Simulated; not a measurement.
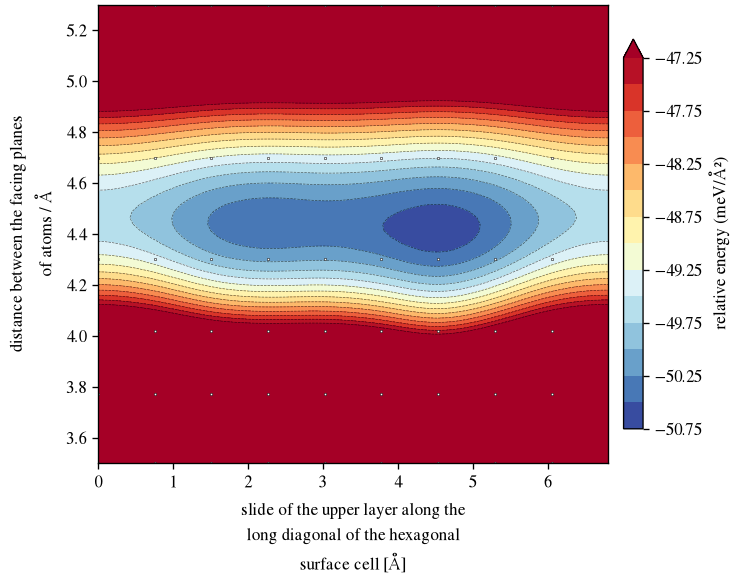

A bilayer of two Ba₂N sheets (1T type) (6 atoms in the cell). The upper layer of a bilayer is slid along a line and lifted, both layers rigid. First axis: slide of the upper layer along the long diagonal of the hexagonal surface cell, from Ba4 above Ba3. Second axis: distance between the facing planes of atoms. The scan uses a 9 × 6 grid. Points are written as (first, second). Energies are in meV/Å², from the two layers apart. The runs have no spin polarisation; a magnetic state may lie lower. Level of theory: DFT PBE+D3(BJ), scalar-relativistic, plane waves, PAW. Settings: cutoff 420 eV, k-mesh 9×9×1, gaussian smearing 0.1 eV, no spin polarisation.

Drawn: filled contours, dots at the grid points, one colour for all values above the top of the scale. Between grid points the surface is interpolated.

### Estimate the position of the minimum and the force constants in these coordinates.

The interpolated minimum is at the first coordinate ≈ 4.54 Å, the second coordinate ≈ 4.42 Å. The curvatures there are about 0.013 eV/Å² and 0.45 eV/Å², with a cross term of about 0 eV/Å² (per cell of 13.38 Å²). Round the minimum the two coordinates are nearly uncoupled.

Cost: a run of the calculation behind this (6 atoms in its input) needed 15 min on one thread of Arm Neoverse V2. The command was `dft run input.yaml --threads 1 --pin off --max-ram 3072MiB --backend cpu --events-out ev --progress --plain --runs-dir out`. The host was shared, and the program was a development build.
